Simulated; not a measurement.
System: I.

```yaml
crystal:
  lattice:
    - [2.12524, 2.12426, 0.00000]
    - [-2.12524, 2.12426, 0.00000]
    - [0.00000, 0.00000, 5.42057]
  atoms:
    - { symbol: I, position: [0.00000, 0.00000, 0.00000] }
    - { symbol: I, position: [0.50000, 0.50000, 0.50000] }
```

Space group I4/mmm; a cell that goes back to a database of computed crystals (as listed there, or changed since), not necessarily the ambient phase; computed pressure about 25 GPa in this cell; computed without spin polarisation.

Theory: DFT PBE, scalar-relativistic, plane waves, PAW.

Q: Predict the valence pseudo-density and electron localisation function between the atoms.

A: I–I (3.00 Å): ρ at the midpoint is about 0.31 e/Å³; the ELF is about 0.40 at the midpoint.

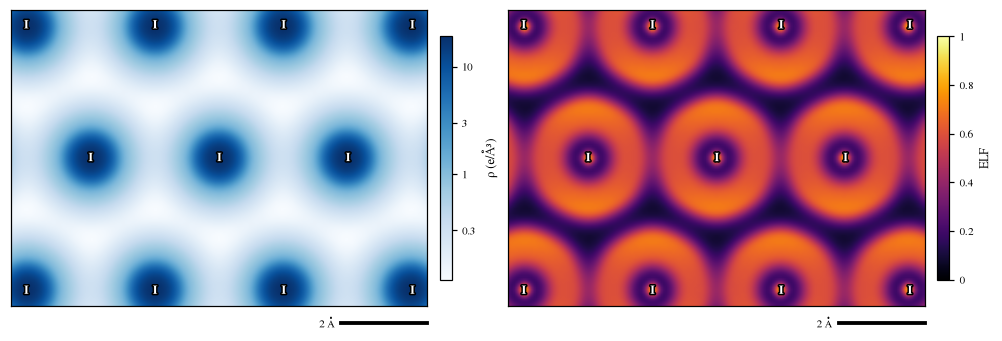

Computed valence pseudo-density and electron localisation function on the (101) plane of the conventional cell, in this order. 

Core electrons are frozen (PAW), and the valence fields are smoothed inside the atomic spheres.

The PBE cell relaxation behind this took 2.3 min of wall time on one thread of Arm Neoverse V2, with a peak memory of 0.48 GiB. Launch command: `dft run input.yaml --threads 1 --pin off --max-ram 2560MiB --backend cpu --events-out ev --progress --plain --runs-dir out`. The host was shared with other jobs. The program was a development build.
